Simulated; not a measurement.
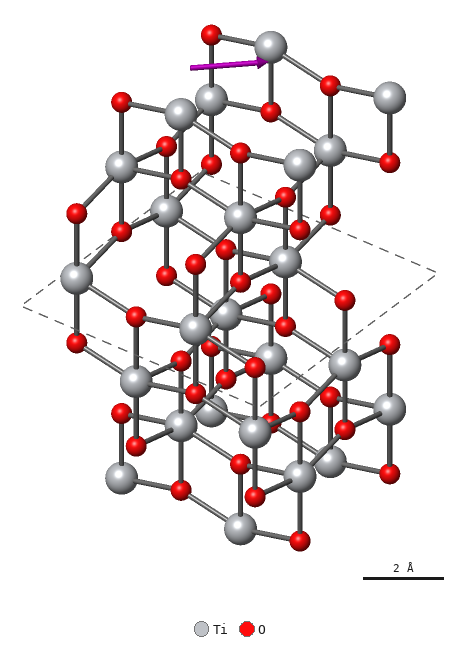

Energy scan for crystalline TiO2 (I4_1/amd), in which the crystal above a cut along the (0 0 1) plane of the conventional cell (between a plane of O below and one of O above, 1.58 Å apart) is slid rigidly by fractions of an in-plane lattice vector 5.33 Å long (a generalised stacking fault). One cut stands in each cell, which starts 9.5 Å high; nothing is relaxed, and the dashed outline marks the cut, the arrow on top the direction of slip. The picture shows the perfect crystal around the cut (dashed). A ball-and-stick model of the layers on both sides of the cut, seen obliquely from above.

These are results of DFT PBEsol, scalar-relativistic, plane waves, PAW, not measurements. Settings: plane-wave cutoff 420 eV; k-point mesh 7 × 7 × 3; occupations gaussian; smearing width 0.05 eV; no spin polarisation. Energies (free energies at the smearing named) are counted from the relaxed crystal.

```
CELL_PARAMETERS angstrom
-3.77067 0.00000 0.00000
0.00000 -3.77067 0.00000
0.00000 0.00000 9.54634
ATOMIC_POSITIONS crystal
Ti 0.00000 0.00000 0.00000
Ti 0.50000 0.50000 0.50000
Ti 0.50000 0.00000 0.75000
Ti 0.00000 0.50000 0.25000
O 0.50000 0.50000 0.70762
O 0.00000 0.00000 0.20762
O 0.50000 0.00000 0.95762
O 0.00000 0.50000 0.45762
O 0.50000 0.00000 0.54238
O 0.00000 0.50000 0.04238
O 0.00000 0.00000 0.79238
O 0.50000 0.50000 0.29238
```

What energies does the calculation give (the slip: 0.000, 0.083, 0.167, 0.250, 0.333, 0.417, 0.500, 0.583, 0.667, 0.750, 0.833, 0.917, 1.000)?

```tsv
slip (fraction of the lattice vector)	γ (mJ/m²)
0.000	0
0.083	545
0.167	1848
0.250	3049
0.333	3694
0.417	3792
0.500	3692
0.583	3792
0.667	3694
0.750	3049
0.833	1848
0.917	545
1.000	0
```

Points that are alike by symmetry were computed once.

The curve starts and ends at zero, since a full lattice vector restores the crystal. Its highest computed point is 3792 mJ/m² at slip 0.417 and 0.583, which the unstable stacking-fault energy of this rigid path equals or slightly exceeds. A local minimum shows at slip 0.5 or so, which may mark a metastable fault. The path is symmetric about half-way. Relaxation across the fault would lower the values.

As a plot (hollow markers are points alike by symmetry):

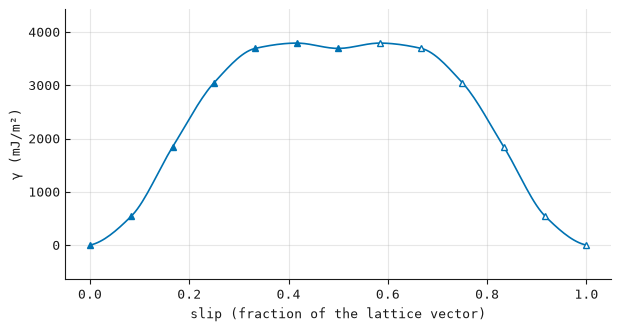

Time and hardware: 7 of the runs behind this (PBEsol single point; inputs of 12 atoms) took 6.5 to 24 s of wall time each (median 19 s), on 2 threads of Intel Xeon Platinum 8259CL (Skylake/Cascade Lake). Launch command: `dft run input.yaml --threads 2 --pin off --max-ram 5120MiB --backend cpu --events-out ev --progress --plain --runs-dir out`. The hosts were shared with other jobs. The program was a development build.
